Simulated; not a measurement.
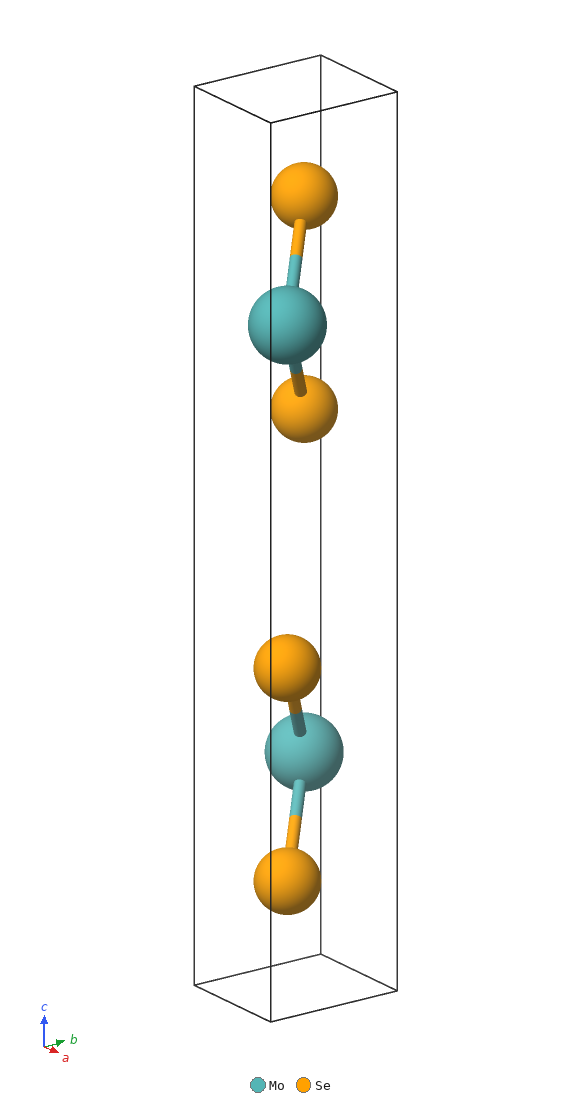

Figure: ball-and-stick view slightly off an axis. The frame is the conventional unit cell; atoms at its boundary are shown with their periodic copies.

### What ratio of elements does the structure have?

MoSe$_{2}$. The cell holds 2 Mo, 4 Se, counting shared atoms by their share.

### What lattice type does the structure have?

Primitive hexagonal.

### Identify the space group.

P6_3/mmc (No. 194), with Mo on 2c and Se on 4f.

### Which prototype does it follow?

2H molybdenite (MoS₂) type.

### In how many dimensions do the bonds extend?

The contacts within bonding distance build MoSe2 layers parallel to (001).

Starting structure: a structure listed in the Materials Project. Later steps of the study changed the cell or its atoms. The atoms were relaxed in a fixed cell with the program, DFT PBE, scalar-relativistic, plane waves, PAW.

At this level of theory the cell isn't at rest (compressed, at 4 GPa), so its distances can differ from those at equilibrium, the more so the softer the solid.

Run time: the PBE relaxation behind this (6 atoms in its input) took 34 s of wall time on one thread of AMD EPYC 7R43 (Zen 3), with a peak memory of 0.53 GiB. The host was shared, so the time is rough. The program was a development build.
